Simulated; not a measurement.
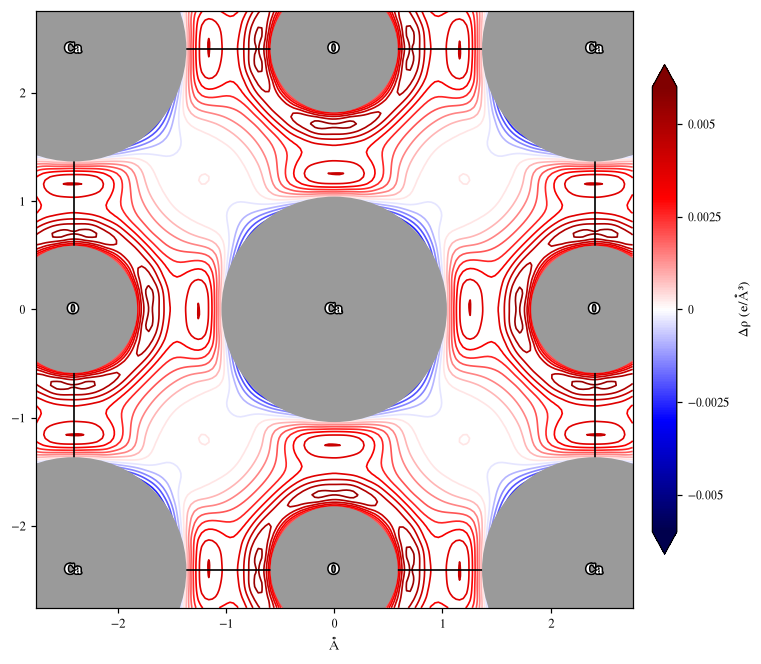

CaO: difference of two self-consistent densities at the same geometry, ρ(HSE06) − ρ(r2SCAN), on the (100) plane of the conventional cell. Grey discs cover the cores, where the PAW densities can't be compared. Cores are masked to 1.0 Å (Ca) and 0.6 Å (O).

Space group Fm-3m.

Both runs: unnamed code, scalar-relativistic, plane waves and PAW, cutoffs of 420 and 500 eV, same k-points and PAW files (made with PBE).

### What differs between the two levels of theory?

Against r2SCAN, and outside the masked cores, the largest gain, 0.005 e/Å³, lies 0.7 Å from an oxygen nucleus, and the largest loss lies at the edge of the masked core of Ca.
- Bader charges are Ca +1.52 and O −1.52 e with r2SCAN and Ca +1.54 and O −1.54 e with HSE06.
- At this volume the pressure is −1 GPa with r2SCAN and roughly −1 GPa with HSE06.
- The gap on the mesh is 4.20 eV with r2SCAN and 5.31 eV with HSE06.

Run times: 56 s (HSE06) and 8.5 s (base cell), on 1 thread of Arm Neoverse V2, with other jobs on the host.
